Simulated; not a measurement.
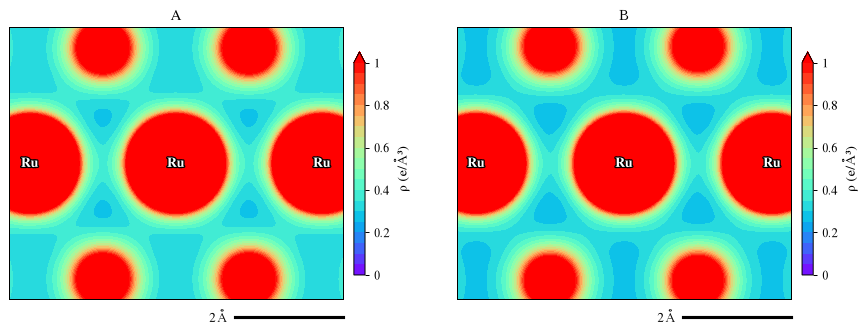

Ru. The valence electron density of two cells that differ in size, on the (100) plane of each (indices in the axes of the calculation cell), at one length scale and on one colour scale; one has 13.6 and the other 14.1 Å³ an atom.

Space group P6₃/mmc.

Theory: Kohn-Sham DFT of a periodic cell, PBE, built-in PAW.

In a PAW calculation such maps are meaningful between the atoms, not at the nuclei.

The larger cell:

```cif
data_structure
_symmetry_space_group_name_H-M 'P 1'
_symmetry_Int_Tables_number 1
_cell_length_a 2.7414
_cell_length_b 2.7414
_cell_length_c 4.3382
_cell_angle_alpha 90.000
_cell_angle_beta 90.000
_cell_angle_gamma 120.000
_cell_volume 28.24
loop_
_atom_site_label
_atom_site_type_symbol
_atom_site_fract_x
_atom_site_fract_y
_atom_site_fract_z
_atom_site_occupancy
Ru1 Ru 0.66667 0.33333 0.75000 1
Ru2 Ru 0.33333 0.66667 0.25000 1
```

The smaller cell: a = 2.706 Å, b = 2.706 Å, c = 4.282 Å, α = 90.00°, β = 90.00°, γ = 120.00°.

> Which is the denser cell? Describe the effect of the change.

Panel A is the smaller cell, by 4 % in volume. From the larger cell to the smaller, one Ru–Ru contact goes from 2.74 to 2.71 Å, and the density at its midpoint from 0.36 to 0.39 e/Å³; the pressure goes from −7 to 4.6 GPa.

Cost: of two timed runs behind this (PBE single point; inputs of 2 atoms), the shorter took 1 s of wall time and the longer 1.1 s, on 2 threads of Arm Neoverse V2. Launch command: `dft run input.yaml --threads 2 --pin off --max-ram 5632MiB --backend cpu --events-out ev --progress --plain --runs-dir out`. The hosts were shared, and the program was a development build.
